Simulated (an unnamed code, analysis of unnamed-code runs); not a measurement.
# Reproducing a measured local vibrational mode: Na-H pair in ZnO

Aim: the local vibrational mode of the Na-H pair in ZnO, to be set beside the measurement. Set-up: PBE, 72-site cell, PBE lattice, 420 eV, k: the single point 1/4 1/4 1/4, symmetric start. The model is a cell of 72 host atoms with Na put on another atom's site and H put in between. The frequencies come from force constants among the defect atom and its neighbours, with the masses of the isotopes named. Another start tests whether the structure found is the lowest.

What was measured. O-H stretch, 1H: 3304 cm⁻¹ at 9 K, by FTIR absorption (“Critical increase in Na-doping facilitates acceptor band movements that yields ~180 meV shallow hole conduction in ZnO bulk crystals”, 2017, pmc:5341155).

Method: plane-wave PAW DFT, PBE; relaxation of all atoms of a defect supercell, in the unnamed code.

## Step 1: Set-up

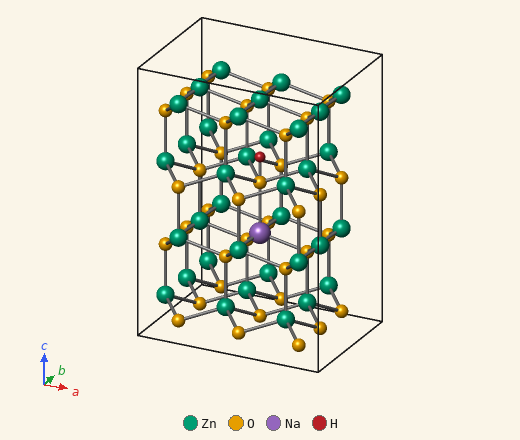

Start, viewed slightly off an axis; zinc teal, oxygen orange, sodium purple, hydrogen red.

The cell holds 73 atoms: 35 Zn, 36 O, 1 Na and 1 H. Its edges and angles: a = 9.839 Å, b = 9.839 Å, c = 10.587 Å, α = 90.0°, β = 90.0°, γ = 120.0°. It derives from ZnO (space group P6_3mc). Nearest the centre at fractional (0.556, 0.444, 0.642): O39 at 0.50 Å, H73 at 1.51 Å, Na38 at 1.51 Å, Zn61 at 2.21 Å, Zn29 at 2.21 Å, Zn37 at 2.21 Å, O60 at 2.86 Å, O28 at 2.86 Å.

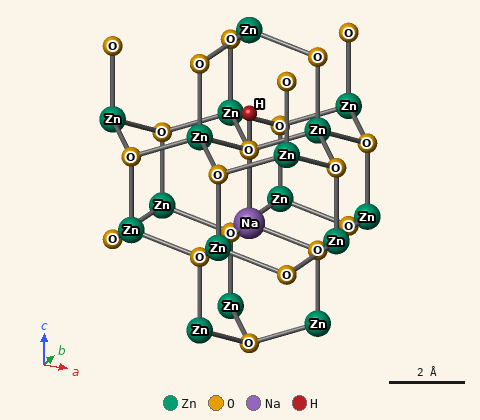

The atoms within 5 Å of the centre.

The host's primitive cell comes from a first run (plane-wave PAW DFT, PBE; relaxation of the host's cell and atoms): vectors of 3.280, 3.280 and 5.293 Å. That is 12.33 Å³ an atom, 3.6 % over the diffraction cell's volume. The supercell is built on it.

## Step 2: Relaxation, charge 0

Every later number rests on the structure around the defect, so the atoms are relaxed at the host's lattice first.

relax/input.yaml

```yaml
relax:
  f_tol: 0.01
  max_steps: 80
  escape_saddle: false
crystal:
  lattice:
    - [9.83855991, 0.0, 0.0]
    - [-4.91927996, 8.52044282, 0.0]
    - [0.0, 0.0, 10.58650212]
  atoms:
    - { symbol: Zn, position: [0.111111111, 0.222222222, 0.249983552] }
    - { symbol: Zn, position: [0.222222222, 0.111111111, -1.6448e-05] }
    - { symbol: O, position: [0.222222222, 0.111111111, 0.189521448] }
    - { symbol: O, position: [0.111111111, 0.222222222, 0.439521448] }
    - { symbol: Zn, position: [0.111111111, 0.222222222, 0.749983552] }
    - { symbol: Zn, position: [0.222222222, 0.111111111, 0.499983552] }
    - { symbol: O, position: [0.222222222, 0.111111111, 0.689521448] }
    - { symbol: O, position: [0.111111111, 0.222222222, 0.939521448] }
    - { symbol: Zn, position: [0.111111111, 0.555555556, 0.249983552] }
    - { symbol: Zn, position: [0.222222222, 0.444444444, -1.6448e-05] }
    - { symbol: O, position: [0.222222222, 0.444444444, 0.189521448] }
    - { symbol: O, position: [0.111111111, 0.555555556, 0.439521448] }
    - { symbol: Zn, position: [0.111111111, 0.555555556, 0.749983552] }
    - { symbol: Zn, position: [0.222222222, 0.444444444, 0.499983552] }
    - { symbol: O, position: [0.222222222, 0.444444444, 0.689521448] }
    - { symbol: O, position: [0.111111111, 0.555555556, 0.939521448] }
    - { symbol: Zn, position: [0.111111111, 0.888888889, 0.249983552] }
    - { symbol: Zn, position: [0.222222222, 0.777777778, -1.6448e-05] }
    - { symbol: O, position: [0.222222222, 0.777777778, 0.189521448] }
    - { symbol: O, position: [0.111111111, 0.888888889, 0.439521448] }
    - { symbol: Zn, position: [0.111111111, 0.888888889, 0.749983552] }
    - { symbol: Zn, position: [0.222222222, 0.777777778, 0.499983552] }
    - { symbol: O, position: [0.222222222, 0.777777778, 0.689521448] }
    - { symbol: O, position: [0.111111111, 0.888888889, 0.939521448] }
    - { symbol: Zn, position: [0.444444444, 0.222222222, 0.249983552] }
    - { symbol: Zn, position: [0.555555556, 0.111111111, -1.6448e-05] }
    - { symbol: O, position: [0.555555556, 0.111111111, 0.189521448] }
    - { symbol: O, position: [0.444444444, 0.222222222, 0.439521448] }
    - { symbol: Zn, position: [0.444444444, 0.222222222, 0.749983552] }
    - { symbol: Zn, position: [0.555555556, 0.111111111, 0.499983552] }
    - { symbol: O, position: [0.555555556, 0.111111111, 0.689521448] }
    - { symbol: O, position: [0.444444444, 0.222222222, 0.939521448] }
    - { symbol: Zn, position: [0.444444444, 0.555555556, 0.249983552] }
    - { symbol: Zn, position: [0.555555556, 0.444444444, -1.6448e-05] }
    - { symbol: O, position: [0.555555556, 0.444444444, 0.189521448] }
    - { symbol: O, position: [0.444444444, 0.555555556, 0.439521448] }
    - { symbol: Zn, position: [0.444444444, 0.555555556, 0.749983552] }
    - { symbol: Na, position: [0.555555556, 0.444444444, 0.499983552] }
    - { symbol: O, position: [0.555555556, 0.444444444, 0.689521448] }
    - { symbol: O, position: [0.444444444, 0.555555556, 0.939521448] }
    - { symbol: Zn, position: [0.444444444, 0.888888889, 0.249983552] }
    - { symbol: Zn, position: [0.555555556, 0.777777778, -1.6448e-05] }
    - { symbol: O, position: [0.555555556, 0.777777778, 0.189521448] }
    - { symbol: O, position: [0.444444444, 0.888888889, 0.439521448] }
    - { symbol: Zn, position: [0.444444444, 0.888888889, 0.749983552] }
    - { symbol: Zn, position: [0.555555556, 0.777777778, 0.499983552] }
    - { symbol: O, position: [0.555555556, 0.777777778, 0.689521448] }
    - { symbol: O, position: [0.444444444, 0.888888889, 0.939521448] }
    - { symbol: Zn, position: [0.777777778, 0.222222222, 0.249983552] }
    - { symbol: Zn, position: [0.888888889, 0.111111111, -1.6448e-05] }
    - { symbol: O, position: [0.888888889, 0.111111111, 0.189521448] }
    - { symbol: O, position: [0.777777778, 0.222222222, 0.439521448] }
    - { symbol: Zn, position: [0.777777778, 0.222222222, 0.749983552] }
    - { symbol: Zn, position: [0.888888889, 0.111111111, 0.499983552] }
    - { symbol: O, position: [0.888888889, 0.111111111, 0.689521448] }
    - { symbol: O, position: [0.777777778, 0.222222222, 0.939521448] }
    - { symbol: Zn, position: [0.777777778, 0.555555556, 0.249983552] }
    - { symbol: Zn, position: [0.888888889, 0.444444444, -1.6448e-05] }
    - { symbol: O, position: [0.888888889, 0.444444444, 0.189521448] }
    - { symbol: O, position: [0.777777778, 0.555555556, 0.439521448] }
    - { symbol: Zn, position: [0.777777778, 0.555555556, 0.749983552] }
    - { symbol: Zn, position: [0.888888889, 0.444444444, 0.499983552] }
    - { symbol: O, position: [0.888888889, 0.444444444, 0.689521448] }
    - { symbol: O, position: [0.777777778, 0.555555556, 0.939521448] }
    - { symbol: Zn, position: [0.777777778, 0.888888889, 0.249983552] }
    - { symbol: Zn, position: [0.888888889, 0.777777778, -1.6448e-05] }
    - { symbol: O, position: [0.888888889, 0.777777778, 0.189521448] }
    - { symbol: O, position: [0.777777778, 0.888888889, 0.439521448] }
    - { symbol: Zn, position: [0.777777778, 0.888888889, 0.749983552] }
    - { symbol: Zn, position: [0.888888889, 0.777777778, 0.499983552] }
    - { symbol: O, position: [0.888888889, 0.777777778, 0.689521448] }
    - { symbol: O, position: [0.777777778, 0.888888889, 0.939521448] }
    - { symbol: H, position: [0.555555999, 0.444444001, 0.784609448] }
basis:
  ecutwfc: 420
  xc_grid: 2
hamiltonian:
  xc: pbe
kpoints:
  mp_grid: { grid: [1, 1, 1], shift: [0.25, 0.25, 0.25] }
scf:
  occupations: { method: fermi_dirac, width: 0.01 }
  max_iter: 120
output:
  forces: true
checkpoint:
  write: "../relax.run"
  compress: false
  write_wavefunctions: true
  write_every: 100000
```

Launch:

```sh
$ dft run input.yaml --threads 2 --pin off --max-ram 4710MiB --backend cpu --events-out ev --progress --plain --runs-dir out
```

Numbers of over 12 decimals in the logs are rounded to 6 here.

Log:

```text
[... repeated set-up lines and file paths are left out, and long positions are rounded to six places ...]
Warning: the atoms were moved onto the symmetric positions of the space group found under crystal.symmetry.tolerance 1.0e-5 (fractional; [...]
Engine: dft, x86_64-unknown-linux-gnu
Pseudopotentials: kind: paw
Pseudopotential: Zn, paw, valence charge 12, recommended cutoff 420 eV (normal), Zn.paw
Pseudopotential: O, paw, valence charge 6, recommended cutoff 420 eV (normal), O.paw
Pseudopotential: Na, paw, valence charge 9, recommended cutoff 420 eV (normal), Na.paw
Pseudopotential: H, paw, valence charge 1, recommended cutoff 420 eV (normal), H.paw
Functional definition: PBE
  parameter kappa = 0.804
  parameter beta = 0.066725
  exchange = pbe_x(kappa = kappa, mu = beta*pi^2/3)
  correlation = pbe_c(beta = beta)
Crystal: 73 atoms, lattice volume = 887.455 Å³
Basis set: ecut = 420 eV, 17351 PW (Γ), exchange–correlation on 144×144×144 points (8 copies of the dense FFT grid, shifted against one another)
Bands: 396, of which v1, the nominal top of the filled ones, is band 323 counted from 1 (322 counted from 0)
Symmetry: 1 space group operations
k-points: 1
Non-local potential: Zn, projectors of the file, l = 0: 2, l = 1: 2, l = 2: 3, l = 3: 1
Non-local potential: O, projectors of the file, l = 0: 2, l = 1: 2, l = 2: 1
Non-local potential: Na, projectors of the file, l = 0: 3, l = 1: 2, l = 2: 1
Non-local potential: H, projectors of the file, l = 0: 2, l = 1: 1
PAW form: soft (Blöchl's): semilocal exchange-correlation on the pseudo side does not see the compensation charge
PAW one-centre angular grid: Zn, 590 points (default); XC on 64 Gauss nodes
PAW one-centre angular grid: O, 110 points (default); XC on 64 Gauss nodes
PAW one-centre angular grid: Na, 110 points (default); XC on 64 Gauss nodes
PAW one-centre angular grid: H, 110 points (default); XC on 64 Gauss nodes
Initial density: superposition of atomic densities (neutral atoms: chi_scale 0, normalization atom), corrected by the library's trained network
Initial wavefunctions: pseudopotential atomic-orbital guess
Functional: x = pbe(κ = 0.804, μ = 0.219515), c = pbe(β = 0.066725)
SCF iter   1: F=—  HF=-138108.344928 eV  |F-HF|=—  |Δ(HF+E_count)|=         —  Δρ=2.12e-3  dr2=3.12e-2  ethr=1.77e-3  ⟨swp⟩=6.0  Hψ=1641  notcnv=0  defer=8
preconditioner: auto → Resta (q_TF=auto, 2.588 Å⁻¹)  ε∞=7.3  [insulator: Δε(μ)=1.963 eV  Ē_g=12.638 eV  σ=0.010 eV  W_gap=1.00  n_scr=242 (ndim 8)  ℏωp=31.6 eV  f_vac=0.045  D(μ)=0.00/eV (n_scr^D=0)  ε∞_Penn≈7.3]
SCF iter   2: F=—  HF=-138108.343266 eV  |F-HF|=—  |Δ(HF+E_count)|=   1.66e-3  Δρ=1.01e-3  dr2=6.38e-3  ethr=4.83e-6  ⟨swp⟩=2.0  Hψ=783  notcnv=0  defer=69
SCF iter   3: F=—  HF=-138108.344549 eV  |F-HF|=—  |Δ(HF+E_count)|=   1.28e-3  Δρ=4.23e-4  dr2=2.41e-3  ethr=9.87e-7  ⟨swp⟩=2.0  Hψ=614  notcnv=0  defer=69
SCF iter   4: F=—  HF=-138108.345478 eV  |F-HF|=—  |Δ(HF+E_count)|=   9.29e-4  Δρ=1.65e-4  dr2=2.86e-4  ethr=3.73e-7  ⟨swp⟩=2.0  Hψ=653  notcnv=0  defer=69
SCF iter   5: F=—  HF=-138108.345464 eV  |F-HF|=—  |Δ(HF+E_count)|=   1.39e-5  Δρ=8.16e-5  dr2=7.28e-5  ethr=4.43e-8  ⟨swp⟩=2.0  Hψ=610  notcnv=0  defer=69
SCF iter   6: F=—  HF=-138108.345471 eV  |F-HF|=—  |Δ(HF+E_count)|=   7.36e-6  Δρ=4.08e-5  dr2=1.48e-5  ethr=1.13e-8  ⟨swp⟩=2.0  Hψ=649  notcnv=0  defer=69
SCF iter   7: F=-138108.345469 eV  HF=-138108.345469 eV  |F-HF|=2.59e-7  |Δ(HF+E_count)|=   1.95e-6  Δρ=1.56e-5  dr2=2.03e-6  ethr=3.87e-10  ⟨swp⟩=3.0  Hψ=1493  notcnv=0
SCF 1 converged in 7 iterations: F = -138108.345469 eV  dr2 = 2.03e-6
  greatest PAW one-centre occupation: 1.001 electrons in one spin orbital (limit 2), on the Na atom at site 37 (counted from 0), in its partial waves of l = 1
relax step   1: F+E_penalty+E_count = -138108.34546930 eV  Δ(F+E_penalty+E_count) = +0.000e0 eV  max|allowed force component| = 2.502e0 eV/Å  Δτ_max = 0.0000 Å  (7 SCF iters, dr2 threshold 2.50e-6 eV, accepted)
[... the SCF cycles and remarks between the steps are left out from here to the last step ...]
relax step   2: F+E_penalty+E_count = -138109.49004783 eV  Δ(F+E_penalty+E_count) = -1.145e0 eV  max|allowed force component| = 1.788e0 eV/Å  Δτ_max = 0.1328 Å  (7 SCF iters, dr2 threshold 1.00e-4 eV, accepted)
relax step   3: F+E_penalty+E_count = -138110.08450303 eV  Δ(F+E_penalty+E_count) = -5.945e-1 eV  max|allowed force component| = 1.666e-1 eV/Å  Δτ_max = 0.1977 Å  (7 SCF iters, dr2 threshold 1.00e-4 eV, accepted)
relax step   4: F+E_penalty+E_count = -138110.10392098 eV  Δ(F+E_penalty+E_count) = -1.942e-2 eV  max|allowed force component| = 4.997e-2 eV/Å  Δτ_max = 0.0271 Å  (7 SCF iters, dr2 threshold 1.74e-6 eV, accepted)
relax step   5: F+E_penalty+E_count = -138110.10457640 eV  Δ(F+E_penalty+E_count) = -6.554e-4 eV  max|allowed force component| = 8.199e-3 eV/Å  Δτ_max = 0.0054 Å  (7 SCF iters, dr2 threshold 1.56e-7 eV, accepted)
iter 1 solved again at ethr=4.66e-11 eV; its pass at ethr=3.10e-3 eV (dr2=3.01e-7 eV) is discarded
SCF iter   1: F=—  HF=-138110.103889 eV  |F-HF|=—  |Δ(HF+E_count)|=         —  Δρ=9.84e-6  dr2=3.28e-7  ethr=4.66e-11  ⟨swp⟩=3.0  Hψ=1424  notcnv=0  defer=67
SCF iter   2: F=—  HF=-138110.104576 eV  |F-HF|=—  |Δ(HF+E_count)|=   6.88e-4  Δρ=4.60e-6  dr2=1.00e-7  ethr=4.66e-11  ⟨swp⟩=4.0  Hψ=974  notcnv=0  defer=67
SCF iter   3: F=-138110.104576 eV  HF=-138110.104576 eV  |F-HF|=1.22e-8  |Δ(HF+E_count)|=   1.83e-9  Δρ=2.65e-6  dr2=3.47e-8  ethr=1.55e-11  ⟨swp⟩=4.0  Hψ=1238  notcnv=0
SCF 6 converged in 3 iterations: F = -138110.104576 eV  dr2 = 3.47e-8
relax step   6: F+E_penalty+E_count = -138110.10457642 eV  Δ(F+E_penalty+E_count) = -2.480e-8 eV  max|allowed force component| = 8.211e-3 eV/Å  Δτ_max = 0.0000 Å  (3 SCF iters, accepted)
NSCF: frozen V_eff on 1 k-points
the band table was solved once a step of the walk had ended and its energy, with any forces and stress, was formed, with the checks that follow a solve (1400 applications of the Hamiltonian). They found nothing against the state; [...]
SCF converged after 3 iterations
Free energy (F): -138110.104576 eV
Harris-Foulkes:  -138110.104576 eV  (|F-HF|=1.22e-8)
Internal energy: -138110.104576 eV  (E = F + TS)
E sigma→0 (E₀):  -138110.104576 eV
Fermi energy:    7.714172 eV
--- Per-component energies (eV) ---
  E_band       = 671.380860
  E_kinetic    = 10994.755523
  E_local      = -72837.605225  (includes V_loc(G=0)·N_el)
  E_nonlocal   = 23528.773410
  E_hartree    = 29835.301811
  E_xc         = -7464.680029
  E_vxc        = -5219.520370  (∫ρ·V_xc dr)
  E_paw        = -70078.633958  (= ΣΔE_a)
  E_vpaw       = -15465.692964  (= ΣTr[D̂ρ^β])
  E_aug_tail   = 0.073941  (compensation charges beyond the density's cutoff)
  E_ewald      = -52088.090051
  E_smearing   = -0.000000  (= −TS)
  E_closure    = 0.000000  (closes the sum)
  Σ components = -138110.104576   (vs F -138110.104576, Δ=0.00e0)
--- Forces (eV/Å), atoms counted from 1 ---
  atom   1  Zn     0.00051633     0.00109413    -0.00618726
  atom   2  Zn    -0.00032716    -0.00302479     0.00062366
  [... 25 atoms left out ...]
  atom  28  O     -0.00026485    -0.00171867    -0.00024568
  atom  29  Zn    -0.00028481     0.00130951     0.00735974
  [... 1 atom left out ...]
  atom  31  O      0.00166970    -0.00208475    -0.00213665
  [... 4 atoms left out ...]
  atom  36  O      0.00006553    -0.00001413     0.00121950
  atom  37  Zn    -0.00037350     0.00046457     0.00786739
  atom  38  Na     0.00071656    -0.00062461    -0.00772438
  atom  39  O      0.00294710    -0.00020099    -0.00424831
  [... 20 atoms left out ...]
  atom  60  O      0.00132952     0.00108064    -0.00025268
  atom  61  Zn    -0.00245345    -0.00090692     0.00754131
  [... 11 atoms left out ...]
  atom  73  H     -0.00264922     0.00037663     0.00432777
  max |Σ_I F_I| component: 5.02e-5 eV/Å
--- Band table (eV) ---
  k-point 0: bands = ["-42.3672", "-14.3901", "-14.3330", "-14.3322", [... 388 left out ...] "16.6237", "16.6681", "16.7866", "16.8420"]
--- Relaxed structure (6 steps of the walk, 6 accepted, 0 SCFs on fresh bases) ---
  F+E_penalty+E_count = -138110.10457642 eV   max|allowed force component| = 8.211e-3 eV/Å
  atoms:
    - { symbol: Zn, position: [0.110993, 0.222517, 0.249001] }
    - { symbol: Zn, position: [0.221652, 0.110744, 2.155589074469417e-5] }
    [... 25 atoms left out ...]
    - { symbol: O, position: [0.435676, 0.204236, 0.436837] }
    - { symbol: Zn, position: [0.431777, 0.197455, 0.751212] }
    [... 1 atom left out ...]
    - { symbol: O, position: [0.557363, 0.110264, 0.687548] }
    [... 4 atoms left out ...]
    - { symbol: O, position: [0.435817, 0.564185, 0.436783] }
    - { symbol: Zn, position: [0.431811, 0.568265, 0.751312] }
    - { symbol: Na, position: [0.555648, 0.444308, 0.508465] }
    - { symbol: O, position: [0.555434, 0.444566, 0.723132] }
    [... 20 atoms left out ...]
    - { symbol: O, position: [0.795732, 0.564234, 0.436903] }
    - { symbol: Zn, position: [0.802478, 0.568180, 0.751248] }
    [... 11 atoms left out ...]
    - { symbol: H, position: [0.555355, 0.444450, 0.815754] }
```

It took 1.9 min on 2 threads of Intel Xeon 6975P-C (Granite Rapids), shared host; peak memory 2.3 GiB.

[end of part 1 of 2]

[Logs are printed without paths, hosts, clocks, repeated set-up lines and the standing remarks that a program may print on its own settings, such as how far it seeks lower states.]

[Hosts, paths, dates, database ids (printed as entryN), source tags and the programs' standing remarks are cut or masked in the printed files.]

[For some hosts the program warned that the k-mesh of the response run may be too coarse for force constants and the static dielectric constant; such warnings are not shown here.]
